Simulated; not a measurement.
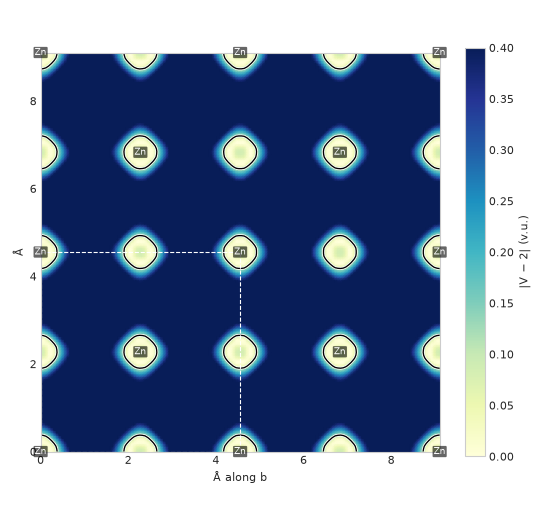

Bond-valence mismatch |V − 2| for Zn2+ in ZnO (F-43m, No. 216) on the section x = 0.000 (parallel to b and c; the dashed line is one cell); the black line is the 0.1 v.u. contour, and values above the scale's top are cut off.

At each point the valence sum V of a Zn2+ ion is computed from the anions within 5 Å (s = exp((R0 − d)/b), R0 fitted to published crystal structures with b = 0.37 Å; R0: Zn2+–O 1.689 Å). The other Zn2+ ions are ignored. This is an empirical screen for pathways, not an energy calculation.

The cell is taken from a calculation's input that goes back to an entry of the Crystallography Open Database (an earlier step may have relaxed or displaced it).

```yaml
crystal:
  lattice:
    - [4.55279, 0.00000, 0.00000]
    - [0.00000, 4.55279, 0.00000]
    - [0.00000, 0.00000, 4.55279]
  atoms:
    - { symbol: Zn, position: [0.00000, 0.00000, 0.00000] }
    - { symbol: O, position: [0.25000, 0.25000, 0.75000] }
    - { symbol: Zn, position: [0.00000, 0.50000, 0.50000] }
    - { symbol: O, position: [0.25000, 0.75000, 0.25000] }
    - { symbol: Zn, position: [0.50000, 0.00000, 0.50000] }
    - { symbol: O, position: [0.75000, 0.25000, 0.25000] }
    - { symbol: Zn, position: [0.50000, 0.50000, 0.00000] }
    - { symbol: O, position: [0.75000, 0.75000, 0.75000] }
```

Q: In the whole crystal, how are the regions below 0.1 v.u. connected (counting the regions that come within 0.6 Å of a Zn site)?

A: The regions form a three-dimensional network.

Q: At which mismatch do paths open?

A: Already below about 0.06 v.u. the regions form a three-dimensional network. These are grid estimates, good to about 0.1 v.u.

Q: What is the valence sum at the Zn sites themselves?

A: 1.91 v.u., against the formal 2.

The HSE06 single point behind this (2 atoms in its input) needed 3.7 s (wall time) on 4 threads (processor not recorded). Command: `dft run input.yaml --threads 4 --pin off --max-ram 3686MiB --backend cpu --events-out ev --progress --plain --runs-dir out`. The program was a development build.
